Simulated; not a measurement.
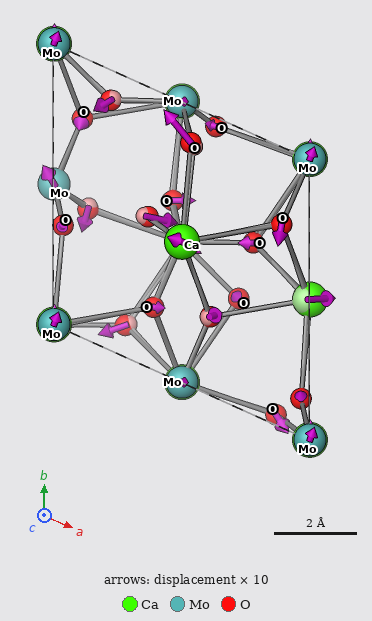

A relaxation of crystalline CaMoO4 (set up in P1). The starting structure is drawn faded, the final one solid; purple arrows show the displacements, 10 times their true length.

The picture is a ball-and-stick view of the cell of the calculation, seen along the c axis.

Theory: DFT PBE, scalar-relativistic, plane waves, PAW. Settings: plane-wave cutoff 420 eV; k-point mesh 2 × 2 × 2; occupations gaussian; smearing width 0.02 eV; mesh shifted by (0.5, 0.5, 0.5); no spin polarisation; atoms relaxed in a fixed cell; force threshold 0.03 eV/Å; at most 25 steps.

What happened in the run?

The largest move is that of an O atom, 0.12 Å along [−3 2 1]. Largest moves by element: O 0.12 Å, Ca 0.11 Å, Mo 0.08 Å. The lattice vectors keep their values. Near-neighbour distances that change, for instance: Mo–O 1.679 → 1.787 Å, Ca–O 2.606 → 2.506 Å, Mo–O 1.881 → 1.787 Å, Ca–O 2.401 → 2.475 Å. Among the angles between lasting bonds that change: Ca–O–Mo 115.0° → 120.1°, O–Mo–O 109.3° → 114.3°, O–Mo–O 119.0° → 114.2°. The space group (tolerance 0.01 Å) goes from P1 (No. 1) to I4_1/a (No. 88). After 3 accepted moves (4 points after the start) the energy has fallen by 43.3 meV per atom. The largest force component goes from 4 to 0.0039 eV/Å. 1 step only repeated the SCF at the same geometry.

Run time: a run of the PBE relaxation behind this (24 atoms in its input) took 13 s of wall time on 8 threads of Intel Xeon Platinum 8259CL (Skylake/Cascade Lake), with a peak memory of 1.1 GiB. Command: `dft run input.yaml --threads 8 --pin off --max-ram 14336MiB --backend cpu --events-out ev --progress --plain --runs-dir out`. The host was shared, so the time is rough. The program was a development build.
